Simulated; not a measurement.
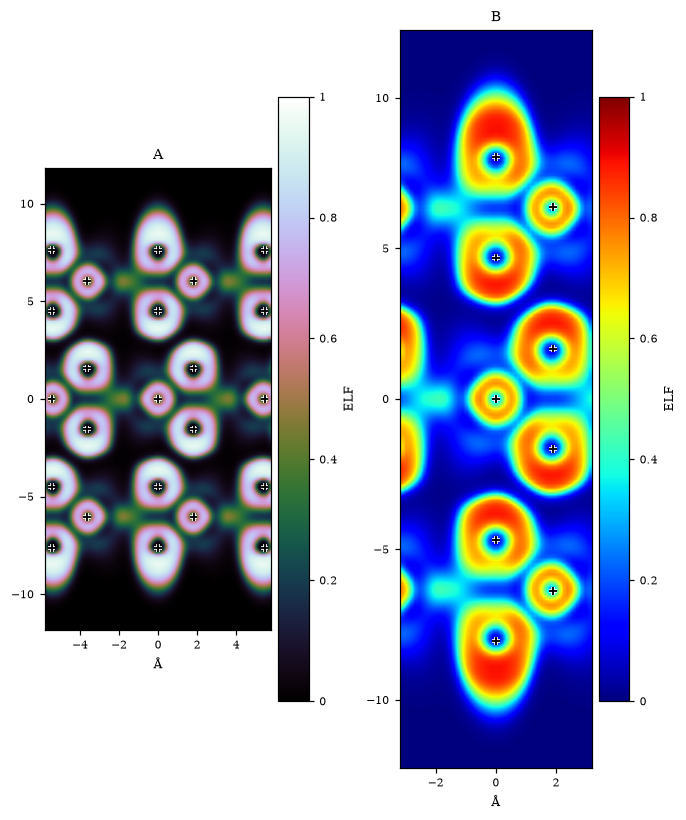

The electron localisation function of 2 systems, each on a plane through atoms (crosses mark nuclei in the plane).

Computed with DFT PBE+D3(BJ), scalar-relativistic, plane waves, PAW.

System 1: MoS$_{2}$ (slab), the (110) plane of the calculation cell, a cut from vacuum to vacuum. Computed without spin polarisation.

System 2: MoSe$_{2}$ (slab), the (110) plane of the calculation cell, a cut from vacuum to vacuum. Computed without spin polarisation.

```
CELL_PARAMETERS angstrom
3.27889 0.00000 0.00000
-1.63944 2.83960 0.00000
0.00000 0.00000 58.16008
ATOMIC_POSITIONS crystal
Se 0.33333 0.66667 0.36165
Mo 0.66667 0.33333 0.39045
Se 0.33333 0.66667 0.41925
Se 0.66667 0.33333 0.47123
Mo 0.33333 0.66667 0.50000
Se 0.66667 0.33333 0.52877
Se 0.33333 0.66667 0.58075
Mo 0.66667 0.33333 0.60955
Se 0.33333 0.66667 0.63835
```

Match each panel to its system.

Panel A is system 1, MoS$_{2}$: the plane holds S and Mo. Mo–S (2.40 Å): the ELF peaks at about 0.85 in the valence shell of S, 0.8 Å from its nucleus, and is about 0.45 at the midpoint. Panel B is system 2, MoSe$_{2}$: the plane holds Se and Mo. Mo–Se (2.53 Å): the ELF is about 0.50 at the midpoint.

Time and hardware: of two timed runs behind this (PBE+D3(BJ) cell relaxation; inputs of 9 atoms), the shorter took 77 s of wall time and the longer 85 s, on 4 threads of Arm Neoverse V1 or Arm Neoverse V2. The hosts were shared with other jobs. The program was a development build.
